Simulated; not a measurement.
**Ni: geometry relaxation (part 1 of 3)**

Ni (4 atoms in the cell), computed with DFT PBE, scalar-relativistic, plane waves, PAW, spin-polarised.

The structure derives from an entry of the Crystallography Open Database. It belongs to a series of runs on one base structure; here: ladder chain of atoms. Figures and captions count atoms from 1; the log counts them from 0 in places.

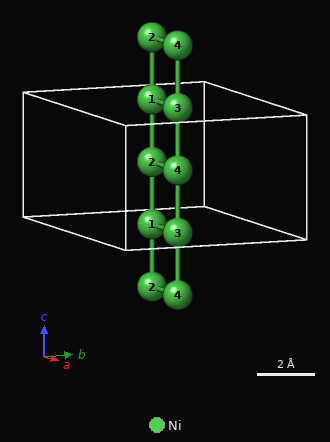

Figure 1. The starting structure (ball-and-stick view of the cell of the calculation, with the vacuum cut short, seen slightly off an axis; bonded neighbours outside the cell are drawn too; atoms are numbered from 1 in the order of the input). Near neighbours in the crystal (not all of them lie inside the picture): Ni has 3 Ni at 2.24 to 2.35 Å.

### Results in brief

| quantity | value |
| --- | --- |
| outcome | converged |
| electrons treated | 72 |
| free energy | −23350.5528 eV |
| Fermi energy | −2.631 eV |
| gap on the k-point mesh | none (metallic) |
| net moment of the cell | 3.49 μB |
| integrated absolute moment | 4.06 μB |
| final volume | 476.56 Å³ |
| largest force (length of the vector) at the end | under 0.001 eV/Å |
| hardware | 2 threads of AMD EPYC (Zen 5), 16 GiB of memory available, shared host |
| wall time | 36 s (CPU time 70 s) |
| peak memory | 0.94 GiB |

### Notes

The program warns: the exchange-correlation potential is rough where the density is thin.

### Input
```yaml
crystal:
  lattice:
    - [11.4, 0.0, 0.0]
    - [0.0, 9.3, 0.0]
    - [0.0, 0.0, 4.4782882342]
  atoms:
    - { symbol: Ni, position: [0.3968815209, 0.5, 0.0], spin: 1.5 }
    - { symbol: Ni, position: [0.3968815209, 0.5, 0.5], spin: 1.5 }
    - { symbol: Ni, position: [0.6031184791, 0.5, 0.0], spin: 1.5 }
    - { symbol: Ni, position: [0.6031184791, 0.5, 0.5], spin: 1.5 }
basis:
  ecutwfc: 420
kpoints:
  mp_grid: { grid: [1, 1, 15] }
hamiltonian:
  xc: pbe
scf:
  occupations: { method: gaussian, width: 0.05 }
output:
  forces: true
  stress: true
  eigenvalues: true
  populations: true
  write_density: true
  write_potential: true
  elf: true
  volumetric_format: npy
magnetization:
  spin_polarized: true
relax:
  adjacent_minimum: "off"
  f_tol: 0.01
  max_steps: 45
  cell: { fix: [a, b, alpha, beta, gamma], stress_tol: 0.03 }
```

Launched with:
```bash
dft run input.yaml --threads 2 --pin off --max-ram 5120MiB --backend cpu --events-out ev --progress --plain --runs-dir out
```

### What the program printed
```
Engine: dft, x86_64-unknown-linux-gnu
Pseudopotentials: kind: paw
Pseudopotential: Ni, paw, valence charge 18, recommended cutoff 420 eV (normal), Ni.paw
Functional definition: PBE
  parameter kappa = 0.804
  parameter beta = 0.06672455060314922
  exchange = pbe_x(kappa = kappa, mu = beta*pi^2/3)
  correlation = pbe_c(beta = beta)
Crystal: 4 atoms, lattice volume = 474.788 Å³
Basis set: ecut = 420 eV, 9323 PW (Γ), exchange–correlation on 160×128×60 points (8 copies of the dense FFT grid, shifted against one another)
Bands: 47, of which v1, the nominal top of the filled ones, is band 36 counted from 1 (35 counted from 0)
Symmetry: 16 space group operations
Space group: Pmmm (ITA 47), of the structure as read, at distance tolerance 7.8e-5 Å
Magnetic group: BNS 47.249 (UNI 347), of the structure as read, at distance tolerance 7.8e-5 Å
k-points: 8 of 15
Non-local potential: Ni, projectors of the file, l = 0: 3, l = 1: 2, l = 2: 3, l = 3: 1
PAW form: soft (Blöchl's): semilocal exchange-correlation on the pseudo side does not see the compensation charge
PAW one-centre angular grid: Ni, 590 points (default); XC on 64 Gauss nodes
Initial density: superposition of atomic densities (neutral atoms: chi_scale 0, normalization atom)
Starting moments: Σ|m| = 6 μB on 4 of 4 sites
Initial wavefunctions: pseudopotential atomic-orbital guess
Functional: x = pbe(κ = 0.804, μ = 0.2195149727645171), c = pbe(β = 0.06672455060314922)
SCF iter   1: F=—  HF=-23345.361874 eV  |F-HF|=—  |Δ(HF+E_count)|=         —  Δρ=2.04e-2 (↑9.89e-3 ↓2.04e-2)  dr2=5.25e0  dr2_m=1.71e-1  M=4.909 μB ∫|m|=5.135 μB  β_m=0.30  ethr=3.10e-3  ⟨swp⟩=9.8  Hψ=3440  notcnv=0  defer=2
Mixer restart at iter 1: flushing history
preconditioner: auto → LDOS  [metal: Δε(μ)=0.012 eV  Ē_g=5.437 eV  σ=0.050 eV  W_gap=0.14  n_scr=64 (ndim 8)  ℏωp=10.8 eV  f_vac=0.748  D(μ)=19.67/eV (n_scr^D=162)]
spin=Collinear: LDOS preconditioning applied to the charge; magnetization (m = ρ↑ − ρ↓) channel mixes plain (no charge-response kernel on spin).
SCF iter   2: F=—  HF=-23347.036581 eV  |F-HF|=—  |Δ(HF+E_count)|=    1.67e0  Δρ=1.27e-2 (↑4.43e-3 ↓1.27e-2)  dr2=1.64e0  dr2_m=1.28e-1  M=4.646 μB ∫|m|=5.024 μB  β_m=0.49  ethr=3.10e-3  ⟨swp⟩=3.0  Hψ=1256  notcnv=0  defer=71
SCF iter   3: F=—  HF=-23349.529932 eV  |F-HF|=—  |Δ(HF+E_count)|=    2.49e0  Δρ=8.55e-3 (↑2.09e-3 ↓8.55e-3)  dr2=2.76e-1  dr2_m=1.06e-1  M=4.287 μB ∫|m|=4.723 μB  β_m=0.74  ethr=2.27e-3  ⟨swp⟩=3.0  Hψ=1267  notcnv=0  defer=74
SCF iter   4: F=—  HF=-23350.313066 eV  |F-HF|=—  |Δ(HF+E_count)|=         —  Δρ=4.24e-3 (↑4.24e-3 ↓2.67e-3)  dr2=2.88e-2  dr2_m=4.49e-2  M=3.710 μB ∫|m|=4.272 μB  β_m=0.74  ethr=3.84e-4  ⟨swp⟩=3.8  Hψ=1441  notcnv=0  defer=69
SCF iter   5: F=—  HF=-23350.325842 eV  |F-HF|=—  |Δ(HF+E_count)|=   1.28e-2  Δρ=3.01e-3 (↑6.57e-4 ↓3.01e-3)  dr2=3.62e-2  dr2_m=7.38e-3  M=3.699 μB ∫|m|=4.215 μB  β_m=0.77  ethr=4.00e-5  ⟨swp⟩=3.0  Hψ=1424  notcnv=0  defer=69
SCF iter   6: F=—  HF=-23350.315746 eV  |F-HF|=—  |Δ(HF+E_count)|=   1.01e-2  Δρ=2.15e-3 (↑1.64e-3 ↓2.15e-3)  dr2=3.78e-2  dr2_m=6.76e-4  M=3.704 μB ∫|m|=4.251 μB  β_m=0.66  ethr=4.00e-5  ⟨swp⟩=2.2  Hψ=1419  notcnv=0  defer=69
SCF iter   7: F=—  HF=-23350.314927 eV  |F-HF|=—  |Δ(HF+E_count)|=   8.19e-4  Δρ=6.19e-4 (↑4.91e-4 ↓6.19e-4)  dr2=3.09e-3  dr2_m=1.15e-4  M=3.705 μB ∫|m|=4.240 μB  β_m=0.83  ethr=4.00e-5  ⟨swp⟩=2.1  Hψ=1225  notcnv=0  defer=74
SCF iter   8: F=—  HF=-23350.315281 eV  |F-HF|=—  |Δ(HF+E_count)|=   3.54e-4  Δρ=1.87e-4 (↑5.67e-5 ↓1.87e-4)  dr2=1.26e-4  dr2_m=2.55e-5  M=3.706 μB ∫|m|=4.240 μB  β_m=0.92  ethr=4.29e-6  ⟨swp⟩=2.0  Hψ=1105  notcnv=0  defer=74
SCF iter   9: F=—  HF=-23350.315299 eV  |F-HF|=—  |Δ(HF+E_count)|=   1.82e-5  Δρ=2.71e-5 (↑1.25e-5 ↓2.71e-5)  dr2=8.95e-7  dr2_m=1.34e-6  M=3.705 μB ∫|m|=4.240 μB  β_m=0.96  ethr=1.75e-7  ⟨swp⟩=2.2  Hψ=1138  notcnv=0  defer=74
SCF iter  10: F=—  HF=-23350.315317 eV  |F-HF|=—  |Δ(HF+E_count)|=   1.72e-5  Δρ=1.26e-5 (↑2.67e-6 ↓1.26e-5)  dr2=6.18e-7  dr2_m=2.20e-7  M=3.705 μB ∫|m|=4.240 μB  β_m=0.98  ethr=1.24e-9  ⟨swp⟩=2.2  Hψ=1293  notcnv=0  defer=74
SCF iter  11: F=—  HF=-23350.315317 eV  |F-HF|=—  |Δ(HF+E_count)|=   2.40e-7  Δρ=6.59e-6 (↑1.32e-6 ↓6.59e-6)  dr2=4.78e-8  dr2_m=5.84e-8  M=3.705 μB ∫|m|=4.240 μB  β_m=0.99  ethr=8.59e-10  ⟨swp⟩=2.0  Hψ=1044  notcnv=0  defer=74
SCF iter  12: F=—  HF=-23350.315317 eV  |F-HF|=—  |Δ(HF+E_count)|=   1.60e-7  Δρ=5.60e-6 (↑1.59e-6 ↓5.60e-6)  dr2=1.63e-7  dr2_m=1.91e-8  M=3.704 μB ∫|m|=4.240 μB  β_m=0.99  ethr=6.64e-11  ⟨swp⟩=2.2  Hψ=1281  notcnv=0  defer=74
SCF iter  13: F=-23350.315317 eV  HF=-23350.315317 eV  |F-HF|=3.61e-9  |Δ(HF+E_count)|=   1.31e-8  Δρ=1.01e-6 (↑2.02e-7 ↓1.01e-6)  dr2=4.91e-9  dr2_m=8.36e-10  M=3.704 μB ∫|m|=4.240 μB  ethr=6.64e-11  ⟨swp⟩=16.5  Hψ=5608  notcnv=0
SCF 1 converged in 13 iterations: F = -23350.315317 eV  dr2 = 4.91e-9
  greatest PAW one-centre occupation: 1.002 electrons in one spin orbital (limit 2), on the Ni atom at site 3 (counted from 0), in its partial waves of l = 1
relax step   1: F+E_penalty+E_count = -23350.31531700 eV  Δ(F+E_penalty+E_count) = +0.000e0 eV  max|allowed force component| = 1.033e0 eV/Å  Δτ_max = 0.0000 Å  P = -0.549 GPa  Ω = 474.788 Å³  fix = [a, b, alpha, beta, gamma]  reactions: a -1.626, b -0.008 GPa  (13 SCF iters, dr2 threshold 1.00e-7 eV, accepted)
Crystal: 4 atoms, lattice volume = 474.769 Å³
Initial density: handed on by an earlier stage of this run
Starting moments: Σ|m| = 6 μB on 4 of 4 sites; this step starts from the density that it was given
Initial wavefunctions: those handed on with the density
iter 1 solved again at ethr=1.46e-4 eV; its pass at ethr=3.10e-3 eV (dr2=1.05e-1 eV) is discarded
SCF iter   1: F=—  HF=-23350.481956 eV  |F-HF|=—  |Δ(HF+E_count)|=         —  Δρ=5.19e-3 (↑2.33e-3 ↓5.19e-3)  dr2=1.11e-1  dr2_m=4.02e-2  M=3.539 μB ∫|m|=4.110 μB  β_m=0.30  ethr=1.46e-4  ⟨swp⟩=1.3  Hψ=3030  notcnv=0
preconditioner: auto → LDOS  [metal: Δε(μ)=0.044 eV  Ē_g=5.085 eV  σ=0.050 eV  W_gap=0.46  n_scr=64 (ndim 8)  ℏωp=10.8 eV  f_vac=0.778  D(μ)=6.09/eV (n_scr^D=26)]
spin=Collinear: LDOS preconditioning applied to the charge; magnetization (m = ρ↑ − ρ↓) channel mixes plain (no charge-response kernel on spin).
SCF iter   2: F=—  HF=-23350.468293 eV  |F-HF|=—  |Δ(HF+E_count)|=   1.37e-2  Δρ=3.27e-3 (↑1.14e-3 ↓3.27e-3)  dr2=1.07e-2  dr2_m=1.59e-2  M=3.570 μB ∫|m|=4.140 μB  β_m=0.40  ethr=1.46e-4  ⟨swp⟩=3.0  Hψ=1333  notcnv=0
SCF iter   3: F=—  HF=-23350.478320 eV  |F-HF|=—  |Δ(HF+E_count)|=   1.00e-2  Δρ=1.34e-3 (↑7.41e-4 ↓1.34e-3)  dr2=1.89e-3  dr2_m=3.22e-3  M=3.579 μB ∫|m|=4.147 μB  β_m=0.55  ethr=1.48e-5  ⟨swp⟩=2.1  Hψ=1271  notcnv=0
SCF iter   4: F=—  HF=-23350.481676 eV  |F-HF|=—  |Δ(HF+E_count)|=   3.36e-3  Δρ=6.63e-4 (↑1.61e-4 ↓6.63e-4)  dr2=1.15e-3  dr2_m=4.54e-4  M=3.563 μB ∫|m|=4.126 μB  β_m=0.50  ethr=2.63e-6  ⟨swp⟩=2.0  Hψ=1397  notcnv=0
SCF iter   5: F=—  HF=-23350.481661 eV  |F-HF|=—  |Δ(HF+E_count)|=   1.47e-5  Δρ=1.61e-4 (↑1.16e-4 ↓1.61e-4)  dr2=2.94e-5  dr2_m=5.99e-5  M=3.568 μB ∫|m|=4.130 μB  β_m=0.75  ethr=1.59e-6  ⟨swp⟩=2.0  Hψ=1229  notcnv=0
SCF iter   6: F=—  HF=-23350.481818 eV  |F-HF|=—  |Δ(HF+E_count)|=   1.57e-4  Δρ=3.48e-5 (↑2.05e-5 ↓3.48e-5)  dr2=1.82e-6  dr2_m=2.55e-6  M=3.570 μB ∫|m|=4.127 μB  β_m=0.83  ethr=4.09e-8  ⟨swp⟩=2.0  Hψ=1370  notcnv=0
SCF iter   7: F=—  HF=-23350.481822 eV  |F-HF|=—  |Δ(HF+E_count)|=   4.11e-6  Δρ=1.41e-5 (↑7.83e-6 ↓1.41e-5)  dr2=4.03e-7  dr2_m=4.68e-7  M=3.571 μB ∫|m|=4.127 μB  β_m=0.91  ethr=2.52e-9  ⟨swp⟩=2.0  Hψ=1072  notcnv=0
iter 8 did not close the SCF: its close was put off for a magnetic moment that had not settled (scf_convergence_deferred on its scf_iter line)
SCF iter   8: F=-23350.481824 eV  HF=-23350.481824 eV  |F-HF|=3.38e-7  |Δ(HF+E_count)|=   1.83e-6  Δρ=9.61e-6 (↑5.65e-6 ↓9.61e-6)  dr2=4.70e-8  dr2_m=2.20e-7  M=3.573 μB ∫|m|=4.127 μB  β_m=0.96  ethr=5.56e-10  ⟨swp⟩=8.5  Hψ=5087  notcnv=0
SCF iter   9: F=-23350.481825 eV  HF=-23350.481825 eV  |F-HF|=1.11e-8  |Δ(HF+E_count)|=   1.05e-6  Δρ=3.93e-6 (↑1.05e-6 ↓3.93e-6)  dr2=2.31e-8  dr2_m=1.60e-8  M=3.576 μB ∫|m|=4.128 μB  ethr=6.53e-11  ⟨swp⟩=6.6  Hψ=5051  notcnv=0
SCF 2 converged in 9 iterations: F = -23350.481825 eV  dr2 = 2.31e-8
[... from here on the iterations of each SCF are left out, up to the last one ...]
relax step   2: F+E_penalty+E_count = -23350.48182494 eV  Δ(F+E_penalty+E_count) = -1.665e-1 eV  max|allowed force component| = 6.834e-1 eV/Å  Δτ_max = 0.0463 Å  P = -0.303 GPa  Ω = 474.769 Å³  energy of the carried Pulay correction = +8.111e-7 eV  fix = [a, b, alpha, beta, gamma]  reactions: a -1.030, b -0.008 GPa  (9 SCF iters, dr2 threshold 4.00e-7 eV, accepted)
Crystal: 4 atoms, lattice volume = 478.934 Å³
Basis set: ecut = 420 eV, 9399 PW (Γ), exchange–correlation on 160×128×60 points (8 copies of the dense FFT grid, shifted against one another)
preconditioner: auto → Resta (q_TF=auto, 1.989 Å⁻¹)  ε∞=5.2  [insulator: Δε(μ)=0.065 eV  Ē_g=5.243 eV  σ=0.050 eV  W_gap=0.64  n_scr=64 (ndim 8)  ℏωp=10.7 eV  f_vac=0.786  D(μ)=4.44/eV (n_scr^D=14)  ε∞_Penn≈5.2  vacuum switching on, ρ_ref=2.0e-3 e/Å³]
spin=Collinear: Resta preconditioning applied to the charge; magnetization (m = ρ↑ − ρ↓) channel mixes plain (no charge-response kernel on spin).
preconditioner: auto → LDOS  [metal: Δε(μ)=0.014 eV  Ē_g=5.220 eV  σ=0.050 eV  W_gap=0.15  n_scr=64 (ndim 8)  ℏωp=10.7 eV  f_vac=0.785  D(μ)=4.46/eV (n_scr^D=14)]
spin=Collinear: LDOS preconditioning applied to the charge; magnetization (m = ρ↑ − ρ↓) channel mixes plain (no charge-response kernel on spin).
the search or the solves at the SCF's close seem to have found levels that the self-consistency loop had missed (the run counts 1). By its estimate they hold under 1e-12 electrons; where the run keeps them, the occupations were computed again with them
SCF 3 converged in 9 iterations: F = -23350.464668 eV  dr2 = 8.76e-8
relax step   3: F+E_penalty+E_count = -23350.46466793 eV  Δ(F+E_penalty+E_count) = +1.716e-2 eV  max|allowed force component| = 1.044e0 eV/Å  Δτ_max = 0.0932 Å  P = +0.429 GPa  Ω = 478.934 Å³  energy of the carried Pulay correction = -1.753e-4 eV  fix = [a, b, alpha, beta, gamma]  (9 SCF iters, dr2 threshold 4.00e-7 eV, rejected (line search))
Crystal: 4 atoms, lattice volume = 476.855 Å³
Basis set: ecut = 420 eV, 9347 PW (Γ), exchange–correlation on 160×128×60 points (8 copies of the dense FFT grid, shifted against one another)
preconditioner: auto → LDOS  [metal: Δε(μ)=0.041 eV  Ē_g=5.182 eV  σ=0.050 eV  W_gap=0.41  n_scr=64 (ndim 8)  ℏωp=10.8 eV  f_vac=0.779  D(μ)=4.45/eV (n_scr^D=14)]
spin=Collinear: LDOS preconditioning applied to the charge; magnetization (m = ρ↑ − ρ↓) channel mixes plain (no charge-response kernel on spin).
the search or the solves at the SCF's close seem to have found levels that the self-consistency loop had missed (the run counts 1). By its estimate they hold under 1e-12 electrons; where the run keeps them, the occupations were computed again with them
SCF 4 converged in 13 iterations: F = -23350.552568 eV  dr2 = 4.77e-12
relax step   4: F+E_penalty+E_count = -23350.55256787 eV  Δ(F+E_penalty+E_count) = -7.074e-2 eV  max|allowed force component| = 2.508e-2 eV/Å  Δτ_max = 0.0466 Å  P = -0.021 GPa  Ω = 476.855 Å³  energy of the carried Pulay correction = -8.757e-5 eV  fix = [a, b, alpha, beta, gamma]  reactions: a -0.026, b -0.007 GPa  (13 SCF iters, accepted)
Crystal: 4 atoms, lattice volume = 476.243 Å³
Basis set: ecut = 420 eV, 9339 PW (Γ), exchange–correlation on 160×128×60 points (8 copies of the dense FFT grid, shifted against one another)
preconditioner: auto → Resta (q_TF=auto, 1.991 Å⁻¹)  ε∞=5.4  [insulator: Δε(μ)=0.069 eV  Ē_g=5.157 eV  σ=0.050 eV  W_gap=0.61  n_scr=64 (ndim 8)  ℏωp=10.8 eV  f_vac=0.779  D(μ)=3.69/eV (n_scr^D=10)  ε∞_Penn≈5.4  vacuum switching on, ρ_ref=1.9e-3 e/Å³]
spin=Collinear: Resta preconditioning applied to the charge; magnetization (m = ρ↑ − ρ↓) channel mixes plain (no charge-response kernel on spin).
SCF 5 converged in 8 iterations: F = -23350.552651 eV  dr2 = 9.51e-9
relax step   5: F+E_penalty+E_count = -23350.55265071 eV  Δ(F+E_penalty+E_count) = -8.284e-5 eV  max|allowed force component| = 8.849e-3 eV/Å  Δτ_max = 0.0018 Å  P = +0.016 GPa  Ω = 476.243 Å³  energy of the carried Pulay correction = -6.169e-5 eV  fix = [a, b, alpha, beta, gamma]  reactions: a +0.024, b -0.007 GPa  (8 SCF iters, dr2 threshold 3.93e-8 eV, accepted)
Crystal: 4 atoms, lattice volume = 476.557 Å³
preconditioner: auto → Resta (q_TF=auto, 1.991 Å⁻¹)  ε∞=5.4  [insulator: Δε(μ)=0.070 eV  Ē_g=5.155 eV  σ=0.050 eV  W_gap=0.62  n_scr=64 (ndim 8)  ℏωp=10.8 eV  f_vac=0.779  D(μ)=3.71/eV (n_scr^D=10)  ε∞_Penn≈5.4  vacuum switching on, ρ_ref=1.9e-3 e/Å³]
spin=Collinear: Resta preconditioning applied to the charge; magnetization (m = ρ↑ − ρ↓) channel mixes plain (no charge-response kernel on spin).
SCF 6 converged in 9 iterations: F = -23350.552677 eV  dr2 = 1.04e-10
relax step   6: F+E_penalty+E_count = -23350.55267678 eV  Δ(F+E_penalty+E_count) = -2.607e-5 eV  max|allowed force component| = 2.536e-4 eV/Å  Δτ_max = 0.0004 Å  P = +0.002 GPa  Ω = 476.557 Å³  energy of the carried Pulay correction = -7.499e-5 eV  fix = [a, b, alpha, beta, gamma]  reactions: a +0.011, b -0.007 GPa  (9 SCF iters, dr2 threshold 2.51e-9 eV, accepted)
Basis set: ecut = 420 eV, 9347 PW (Γ), exchange–correlation on 160×128×64 points (8 copies of the dense FFT grid, shifted against one another)
Initial wavefunctions: pseudopotential atomic-orbital guess (no wavefunctions were taken with the density)
iter 1 solved again at ethr=1.82e-6 eV; its pass at ethr=3.10e-3 eV (dr2=1.31e-3 eV) is discarded
```
